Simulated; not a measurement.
Geometry relaxation of NbN (part 1 of 2)

NbN (2 atoms in the cell), computed with DFT PBE, scalar-relativistic, plane waves, PAW, no spin polarisation.

The structure derives from an entry of the Crystallography Open Database. It belongs to a series of runs on one base structure; here: relaxed at 6 GPa. Figures and captions count atoms from 1; the log counts them from 0 in places.

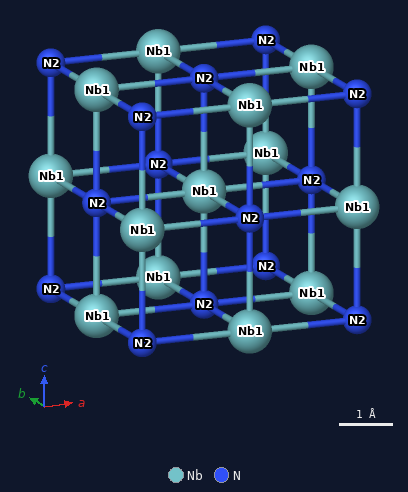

**Figure 1.** The starting structure (ball-and-stick view of the cell 4 times as large as that of the calculation, set on its symmetry axes, seen slightly off an axis; atoms are numbered from 1 in the order of the input). Near neighbours in the crystal (not all of them lie inside the picture): Nb has 6 N at 2.21 Å; N has 6 Nb at 2.21 Å.

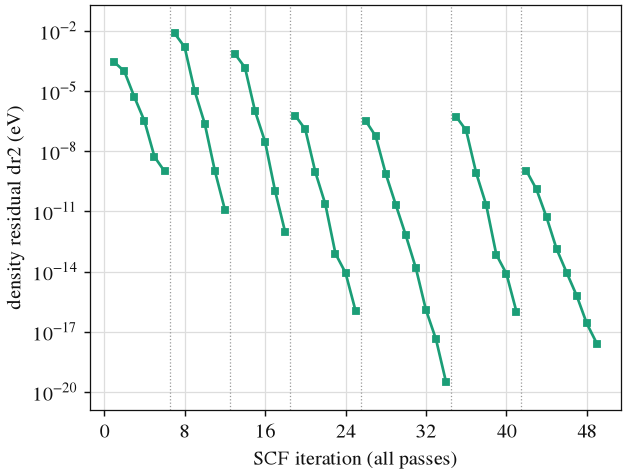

**Figure 2.** Convergence of the self-consistent field: density residual dr2 against the SCF iteration. The dotted lines part the SCF passes of the relaxation: geometry steps, rejected trials and re-solves on a re-selected basis. The 7 passes take 6 to 9 iterations each, 49 in all.

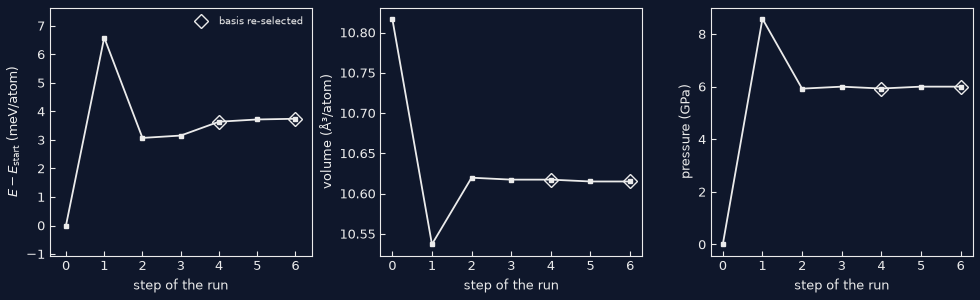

**Figure 3.** Progress of the relaxation, step by step (the first geometry is step 0 here and step 1 in the log).

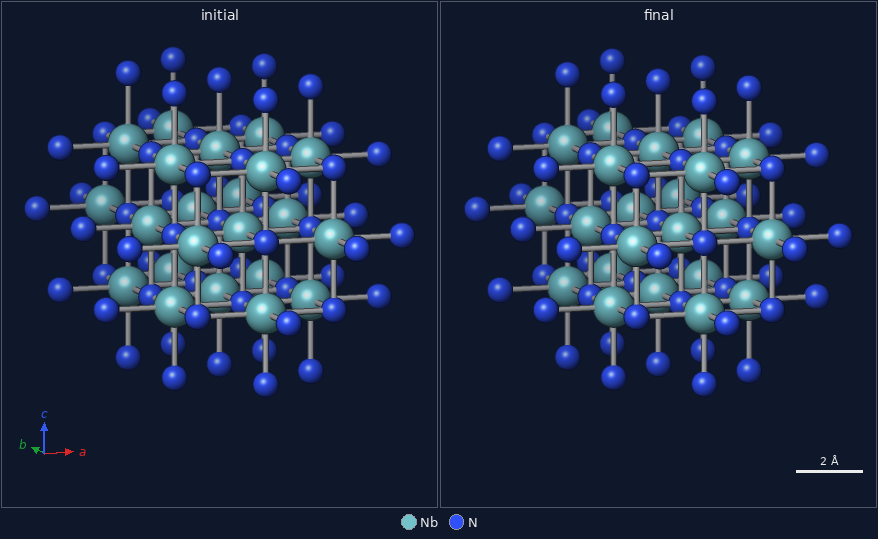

**Figure 4.** Before (left) and after (right) the relaxation, at one scale (ball-and-stick view of the cell 4 times as large as that of the calculation, set on its symmetry axes, repeated 1 × 2 × 1, with bonded neighbours outside it, seen slightly off an axis). The energy rises by 3.7 meV per atom in 4 geometry steps. With the target pressure of 6 GPa, the enthalpy E + pV changes by −3.8 meV per atom. All forces vanish by symmetry, so only the cell relaxes. Pressure: 0.00 GPa at the start and 6.00 GPa at the end. 1 further SCF at an unchanged geometry re-selected the plane-wave basis for the new cell. No atom moves by more than 0.005 Å relative to the cell. The volume changes by −1.9 %, with a = b = c 4.423 → 4.395 Å (−0.6 %). Among the contacts that change: Nb1–N2 2.212 → 2.198 Å. The space group stays Fm-3m (No. 225). The energy change given includes the shifts at the re-selections in mid-walk, which come without any move. A last SCF at the same geometry on a re-selected plane-wave basis shifts the energy by +0.0 meV per atom. (Atoms are counted from 1 in the order of the input.)

The input and output of the run follow.

**Input**
```yaml
crystal:
  lattice:
    - [0.0, 2.2115825072, 2.2115825072]
    - [2.2115825072, 0.0, 2.2115825072]
    - [2.2115825072, 2.2115825072, 0.0]
  atoms:
    - { symbol: Nb, position: [0.5, 0.5, 0.5] }
    - { symbol: "N", position: [0.0, 0.0, 0.0] }
basis:
  ecutwfc: 420
kpoints:
  mp_grid: { grid: [16, 16, 16] }
hamiltonian:
  xc: pbe
scf:
  occupations: { method: fermi_dirac, width: 0.15 }
output:
  forces: true
  stress: true
  eigenvalues: true
relax:
  adjacent_minimum: "off"
  f_tol: 0.001
  max_steps: 60
  cell: { stress_tol: 0.02, p_target: 6.0 }
```

Command:
```bash
dft run input.yaml --threads 1 --pin off --max-ram 3072MiB --backend cpu --events-out ev --progress --plain --runs-dir out
```

**What the program printed**
```
Engine: dft, x86_64-unknown-linux-gnu
Pseudopotentials: kind: paw
Pseudopotential: Nb, paw, valence charge 13, recommended cutoff 420 eV (normal), Nb.paw
Pseudopotential: N, paw, valence charge 5, recommended cutoff 420 eV (normal), N.paw
Functional definition: PBE
  parameter kappa = 0.804
  parameter beta = 0.06672455060314922
  exchange = pbe_x(kappa = kappa, mu = beta*pi^2/3)
  correlation = pbe_c(beta = beta)
Crystal: 2 atoms, lattice volume = 21.634 Å³
Basis set: ecut = 420 eV, 411 PW (Γ), exchange–correlation on 48×48×48 points (8 copies of the dense FFT grid, shifted against one another)
Bands: 13, of which v1, the nominal top of the filled ones, is band 9 counted from 1 (8 counted from 0)
Symmetry: 48 space group operations
Space group: Fm-3m (ITA 225), of the structure as read, at distance tolerance 2.8e-5 Å
k-points: 145 of 4096
Non-local potential: Nb, projectors of the file, l = 0: 3, l = 1: 2, l = 2: 2, l = 3: 1
Non-local potential: N, projectors of the file, l = 0: 2, l = 1: 2, l = 2: 1
PAW form: soft (Blöchl's): semilocal exchange-correlation on the pseudo side does not see the compensation charge
PAW one-centre angular grid: Nb, 590 points (default); XC on 64 Gauss nodes
PAW one-centre angular grid: N, 110 points (default); XC on 64 Gauss nodes
Initial density: superposition of atomic densities (neutral atoms: chi_scale 0, normalization atom), corrected by the library's trained network
Initial wavefunctions: pseudopotential atomic-orbital guess
Functional: x = pbe(κ = 0.804, μ = 0.2195149727645171), c = pbe(β = 0.06672455060314922)
SCF iter   1: F=—  HF=-4938.246480 eV  |F-HF|=—  |Δ(HF+E_count)|=         —  Δρ=1.89e-3  dr2=2.75e-4  ethr=1.77e-3  ⟨swp⟩=5.1  Hψ=21492  notcnv=0  defer=13
automatic band count: the SCF goes on with 17 bands, as 13 were too few: the levels above may hold too much charge
preconditioner: auto → none  [metal: Δε(μ)=0.020 eV  Ē_g=14.799 eV  σ=0.150 eV  W_gap=0.03  n_scr=8 (ndim 8)  ℏωp=25.2 eV  f_vac=0.000  D(μ)=1.00/eV (n_scr^D=14)  sad-step TF]
SCF iter   2: F=—  HF=-4938.246538 eV  |F-HF|=—  |Δ(HF+E_count)|=   5.81e-5  Δρ=1.08e-3  dr2=9.67e-5  ethr=1.53e-6  ⟨swp⟩=2.3  Hψ=4768  notcnv=0  defer=13
SCF iter   3: F=—  HF=-4938.246637 eV  |F-HF|=—  |Δ(HF+E_count)|=   9.88e-5  Δρ=1.78e-4  dr2=5.01e-6  ethr=5.37e-7  ⟨swp⟩=2.3  Hψ=2997  notcnv=0  defer=13
SCF iter   4: F=—  HF=-4938.246636 eV  |F-HF|=—  |Δ(HF+E_count)|=   8.85e-7  Δρ=5.51e-5  dr2=3.24e-7  ethr=2.79e-8  ⟨swp⟩=2.0  Hψ=3367  notcnv=0  defer=13
iter 5 did not close the SCF: its close was put off for the readings that it lacked (scf_convergence_deferred on its scf_iter line)
SCF iter   5: F=-4938.246636 eV  HF=-4938.246636 eV  |F-HF|=3.39e-9  |Δ(HF+E_count)|=   1.46e-7  Δρ=6.84e-6  dr2=5.25e-9  ethr=1.80e-9  ⟨swp⟩=2.3  Hψ=3681  notcnv=0  defer=13
SCF iter   6: F=-4938.246636 eV  HF=-4938.246636 eV  |F-HF|=7.71e-10  |Δ(HF+E_count)|=  9.34e-10  Δρ=2.89e-6  dr2=1.00e-9  ethr=2.92e-11  ⟨swp⟩=3.4  Hψ=7611  notcnv=0
SCF 1 converged in 6 iterations: F = -4938.246636 eV  dr2 = 1.00e-9
  greatest PAW one-centre occupation: 0.998 electrons in one spin orbital (limit 2), on the Nb atom at site 0 (counted from 0), in its partial waves of l = 0
relax step   1: F+E_penalty+E_count = -4938.24663593 eV  Δ(F+E_penalty+E_count) = +0.000e0 eV  max|allowed force component| = 1.057e-28 eV/Å  Δτ_max = 0.0000 Å  P = +0.004 GPa  Ω = 21.634 Å³  (6 SCF iters, dr2 threshold 1.00e-7 eV, accepted)
Crystal: 2 atoms, lattice volume = 21.074 Å³
Bands: 17, of which v1, the nominal top of the filled ones, is band 9 counted from 1 (8 counted from 0)
Initial density: handed on by an earlier stage of this run
Initial wavefunctions: those handed on with the density
iter 1 solved again at ethr=4.16e-5 eV; its pass at ethr=3.10e-3 eV (dr2=7.50e-3 eV) is discarded
SCF iter   1: F=—  HF=-4938.235170 eV  |F-HF|=—  |Δ(HF+E_count)|=         —  Δρ=5.79e-3  dr2=7.54e-3  ethr=4.16e-5  ⟨swp⟩=1.0  Hψ=14296  notcnv=0
preconditioner: auto → none  [metal: Δε(μ)=0.015 eV  Ē_g=15.128 eV  σ=0.150 eV  W_gap=0.03  n_scr=8 (ndim 8)  ℏωp=25.6 eV  f_vac=0.000  D(μ)=0.96/eV (n_scr^D=14)]
SCF iter   2: F=—  HF=-4938.233789 eV  |F-HF|=—  |Δ(HF+E_count)|=   1.38e-3  Δρ=2.47e-3  dr2=1.55e-3  ethr=4.16e-5  ⟨swp⟩=1.0  Hψ=2465  notcnv=0
SCF iter   3: F=—  HF=-4938.233464 eV  |F-HF|=—  |Δ(HF+E_count)|=   3.25e-4  Δρ=2.72e-4  dr2=9.90e-6  ethr=8.63e-6  ⟨swp⟩=1.1  Hψ=2559  notcnv=0
SCF iter   4: F=—  HF=-4938.233461 eV  |F-HF|=—  |Δ(HF+E_count)|=   3.23e-6  Δρ=4.35e-5  dr2=2.36e-7  ethr=5.50e-8  ⟨swp⟩=2.2  Hψ=3154  notcnv=0
iter 5 did not close the SCF: its close was put off for the readings that it lacked (scf_convergence_deferred on its scf_iter line)
SCF iter   5: F=-4938.233461 eV  HF=-4938.233461 eV  |F-HF|=1.77e-9  |Δ(HF+E_count)|=   3.93e-8  Δρ=5.19e-6  dr2=1.08e-9  ethr=1.31e-9  ⟨swp⟩=2.7  Hψ=3879  notcnv=0
SCF iter   6: F=-4938.233461 eV  HF=-4938.233461 eV  |F-HF|=5.46e-12  |Δ(HF+E_count)|=   1.95e-9  Δρ=3.53e-7  dr2=1.24e-11  ethr=6.00e-12  ⟨swp⟩=1.2  Hψ=6399  notcnv=0
SCF 2 converged in 6 iterations: F = -4938.233461 eV  dr2 = 1.24e-11
relax step   2: F+E_penalty+E_count = -4938.23346129 eV  Δ(F+E_penalty+E_count) = +1.317e-2 eV  max|allowed force component| = 1.321e-29 eV/Å  Δτ_max = 0.0000 Å  P = +8.580 GPa  Ω = 21.074 Å³  energy of the carried Pulay correction = +1.485e-3 eV  (6 SCF iters, dr2 threshold 2.00e-7 eV, accepted)
Crystal: 2 atoms, lattice volume = 21.239 Å³
iter 1 solved again at ethr=4.08e-6 eV; its pass at ethr=3.10e-3 eV (dr2=7.34e-4 eV) is discarded
SCF iter   1: F=—  HF=-4938.240659 eV  |F-HF|=—  |Δ(HF+E_count)|=         —  Δρ=1.76e-3  dr2=7.09e-4  ethr=4.08e-6  ⟨swp⟩=1.2  Hψ=12328  notcnv=0
preconditioner: auto → none  [metal: Δε(μ)=0.018 eV  Ē_g=15.002 eV  σ=0.150 eV  W_gap=0.03  n_scr=8 (ndim 8)  ℏωp=25.5 eV  f_vac=0.000  D(μ)=0.98/eV (n_scr^D=14)]
SCF iter   2: F=—  HF=-4938.240531 eV  |F-HF|=—  |Δ(HF+E_count)|=   1.28e-4  Δρ=7.59e-4  dr2=1.48e-4  ethr=3.94e-6  ⟨swp⟩=1.0  Hψ=2465  notcnv=0
SCF iter   3: F=—  HF=-4938.240496 eV  |F-HF|=—  |Δ(HF+E_count)|=   3.47e-5  Δρ=8.59e-5  dr2=1.00e-6  ethr=8.25e-7  ⟨swp⟩=1.1  Hψ=2544  notcnv=0
iter 4 did not close the SCF: its close was put off for the readings that it lacked (scf_convergence_deferred on its scf_iter line)
SCF iter   4: F=-4938.240496 eV  HF=-4938.240496 eV  |F-HF|=7.48e-9  |Δ(HF+E_count)|=   4.75e-8  Δρ=1.45e-5  dr2=2.96e-8  ethr=5.56e-9  ⟨swp⟩=2.4  Hψ=3339  notcnv=0
iter 5 did not close the SCF: its close was put off for the readings that it lacked (scf_convergence_deferred on its scf_iter line)
SCF iter   5: F=-4938.240496 eV  HF=-4938.240496 eV  |F-HF|=1.87e-10  |Δ(HF+E_count)|=   3.55e-9  Δρ=1.57e-6  dr2=1.03e-10  ethr=1.64e-10  ⟨swp⟩=2.8  Hψ=3992  notcnv=0
SCF iter   6: F=-4938.240496 eV  HF=-4938.240496 eV  |F-HF|=0.00e0  |Δ(HF+E_count)|=  2.00e-10  Δρ=1.02e-7  dr2=9.23e-13  ethr=1.00e-12  ⟨swp⟩=1.0  Hψ=6551  notcnv=0
SCF 3 converged in 6 iterations: F = -4938.240496 eV  dr2 = 9.23e-13
relax step   3: F+E_penalty+E_count = -4938.24049647 eV  Δ(F+E_penalty+E_count) = -7.035e-3 eV  max|allowed force component| = 1.310e-29 eV/Å  Δτ_max = 0.0000 Å  P = +5.923 GPa  Ω = 21.239 Å³  energy of the carried Pulay correction = +1.043e-3 eV  (6 SCF iters, dr2 threshold 2.00e-7 eV, accepted)
Crystal: 2 atoms, lattice volume = 21.235 Å³
iter 1 solved again at ethr=3.43e-9 eV; its pass at ethr=3.10e-3 eV (dr2=6.17e-7 eV) is discarded
SCF iter   1: F=—  HF=-4938.240333 eV  |F-HF|=—  |Δ(HF+E_count)|=         —  Δρ=5.12e-5  dr2=5.97e-7  ethr=3.43e-9  ⟨swp⟩=1.0  Hψ=11813  notcnv=0
preconditioner: auto → none  [metal: Δε(μ)=0.020 eV  Ē_g=15.013 eV  σ=0.150 eV  W_gap=0.03  n_scr=8 (ndim 8)  ℏωp=25.5 eV  f_vac=0.000  D(μ)=0.98/eV (n_scr^D=14)]
SCF iter   2: F=—  HF=-4938.240330 eV  |F-HF|=—  |Δ(HF+E_count)|=   3.33e-6  Δρ=2.18e-5  dr2=1.23e-7  ethr=3.32e-9  ⟨swp⟩=1.0  Hψ=2465  notcnv=0
iter 3 did not close the SCF: its close was put off for the readings that it lacked (scf_convergence_deferred on its scf_iter line)
SCF iter   3: F=-4938.240330 eV  HF=-4938.240330 eV  |F-HF|=3.48e-10  |Δ(HF+E_count)|=   2.55e-8  Δρ=2.52e-6  dr2=9.11e-10  ethr=6.81e-10  ⟨swp⟩=1.1  Hψ=2544  notcnv=0
iter 4 did not close the SCF: its close was put off for the readings that it lacked (scf_convergence_deferred on its scf_iter line)
SCF iter   4: F=-4938.240330 eV  HF=-4938.240330 eV  |F-HF|=5.46e-12  |Δ(HF+E_count)|=  3.46e-11  Δρ=4.09e-7  dr2=2.23e-11  ethr=5.06e-12  ⟨swp⟩=2.4  Hψ=3312  notcnv=0
iter 5 did not close the SCF: its close was put off for the readings that it lacked (scf_convergence_deferred on its scf_iter line)
SCF iter   5: F=-4938.240330 eV  HF=-4938.240330 eV  |F-HF|=9.09e-13  |Δ(HF+E_count)|=  2.73e-12  Δρ=4.39e-8  dr2=7.86e-14  ethr=1.00e-12  ⟨swp⟩=1.0  Hψ=2465  notcnv=0
iter 6 did not close the SCF: its close was put off for the readings that it lacked (scf_convergence_deferred on its scf_iter line)
SCF iter   6: F=-4938.240330 eV  HF=-4938.240330 eV  |F-HF|=1.82e-12  |Δ(HF+E_count)|=  9.09e-13  Δρ=7.30e-9  dr2=8.77e-15  ethr=1.00e-12  ⟨swp⟩=1.0  Hψ=2465  notcnv=0
SCF iter   7: F=-4938.240330 eV  HF=-4938.240330 eV  |F-HF|=9.09e-13  |Δ(HF+E_count)|=  9.09e-13  Δρ=7.46e-10  dr2=1.12e-16  ethr=1.00e-12  ⟨swp⟩=1.0  Hψ=5510  notcnv=0
SCF 4 converged in 7 iterations: F = -4938.240330 eV  dr2 = 1.12e-16
relax step   4: F+E_penalty+E_count = -4938.24032954 eV  Δ(F+E_penalty+E_count) = +1.669e-4 eV  max|allowed force component| = 5.246e-29 eV/Å  Δτ_max = 0.0000 Å  P = +5.999 GPa  Ω = 21.235 Å³  energy of the carried Pulay correction = +1.056e-3 eV  (7 SCF iters, dr2 threshold 1.48e-8 eV, accepted)
Initial wavefunctions: pseudopotential atomic-orbital guess (no wavefunctions were taken with the density)
iter 1 solved again at ethr=3.22e-8 eV; its pass at ethr=3.10e-3 eV (dr2=5.80e-6 eV) is discarded
```

The PBE cell relaxation behind this (2 atoms in its input) needed 53 s of wall time on one thread of Intel Xeon at 2.5 GHz (Skylake/Cascade Lake), with a peak memory of 0.38 GiB. The host was shared, and the program was a development build.
